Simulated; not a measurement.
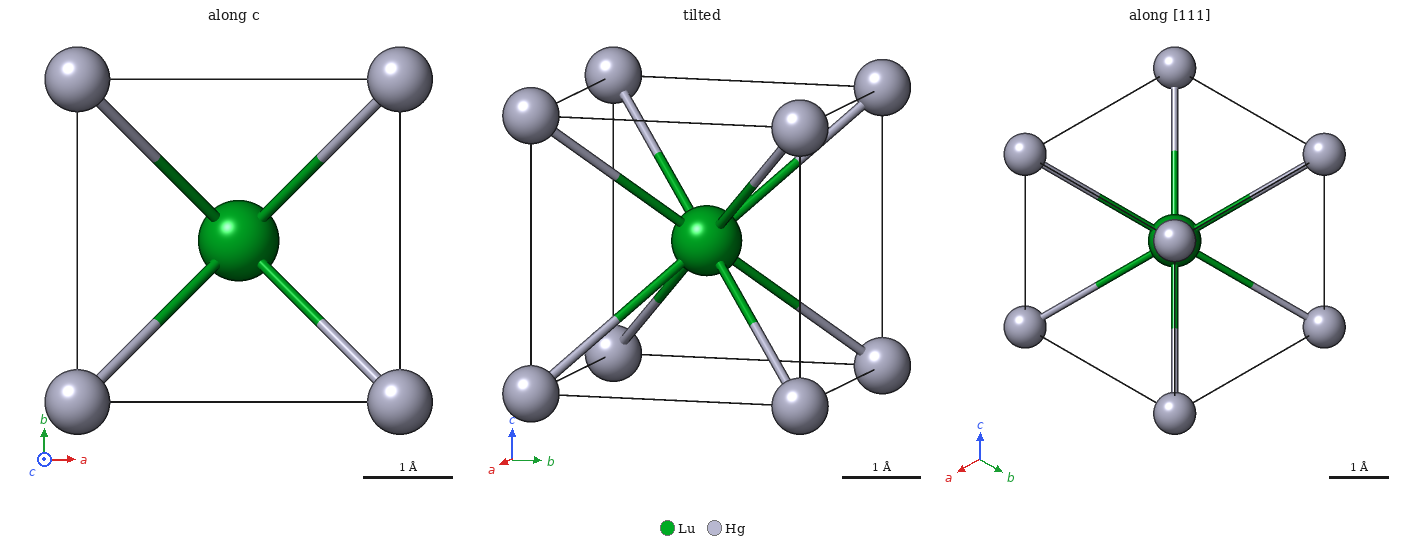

A ball-and-stick rendering, viewed along the c axis, slightly off an axis and along [111]. The wireframe shows the conventional unit cell.

Cell constants: a = 3.63 Å, b = 3.63 Å, c = 3.63 Å, α = 90.00°, β = 90.00°, γ = 90.00°.

Bonds shown: Hg–Lu up to 3.52 Å (cut-off distances).

Which compound is drawn?

LuHg. The cell holds 1 Lu, 1 Hg, counting shared atoms by their share.

Give the space group.

Pm-3m (No. 221), with Lu on 1b and Hg on 1a.

What kind of network do the bonds form?

The bonds build a three-dimensional framework.

The initial geometry was a structure as deposited in the Crystallography Open Database. The cell was then strained or its atoms displaced on purpose. The program was used for an electronic-structure calculation on it.

The run behind this (2 atoms in its input) took 7.1 s on one thread (processor not recorded). The program was a development build.
